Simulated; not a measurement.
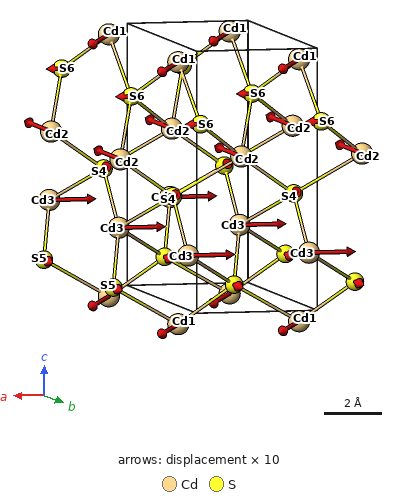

This is a relaxation of crystalline CdS (a generated structure, set up in P3_121) (coarse preliminary run). The starting structure is drawn; red arrows show the displacements (the part carried along by the change of the cell is left out), magnified 10 times.

The picture is a ball-and-stick view of the cell of the calculation, repeated 2 × 2 × 1 with one cell outlined, seen from a free direction.

Case: Hg → Cd, Te → S on all its sites, cell and atoms relaxed.

Level of theory: DFT PBEsol, scalar-relativistic, plane waves, PAW. Settings: plane-wave cutoff 420 eV; k-point mesh 6 × 6 × 2; occupations gaussian; smearing width 0.1 eV; no spin polarisation; cell and atoms relaxed; force threshold 0.05 eV/Å; at most 60 steps.

Question: Which element moves most?

Answer: Cadmium: up to 0.17 Å, against 0.06 Å for sulfur.

Question: Describe the change and its energy.

Answer: The energy falls by 140 meV per atom in 4 accepted moves (5 points after the start). The largest force component goes from 0.51 to 0.012 eV/Å. The pressure goes from −8.15 to −0.02 GPa. The SCF was repeated once at an unchanged geometry on a basis and grid sized afresh for the cell, which shifted the energy by 0.6 meV per atom at most. The largest moves relative to the cell, 0.17 Å, are those of Cd1, Cd2 and Cd3. Cd2 goes along −b. By element the largest moves are Cd 0.17 Å, S 0.06 Å. The volume changes by −16.7 %, with a = b 4.274 → 3.945 Å (−7.7 %), c 9.620 → 9.410 Å (−2.2 %). Near-neighbour distances that change, for instance: Cd1–S5 2.933 → 2.647 Å, Cd1–S5 (another image) 2.592 → 2.509 Å. Among the angles between lasting bonds that change: S5–Cd1–S6 163.9° → 158.2°, S5–Cd1–S6 105.6° → 111.0°, Cd1–S5–Cd3 106.3° → 111.7°. The space group stays P3_121 (No. 152). Cost: 22 s on 1 thread of Intel(R) Xeon(R) 6975P-C (Granite Rapids), with other jobs on the host, peak memory 0.43 GiB.
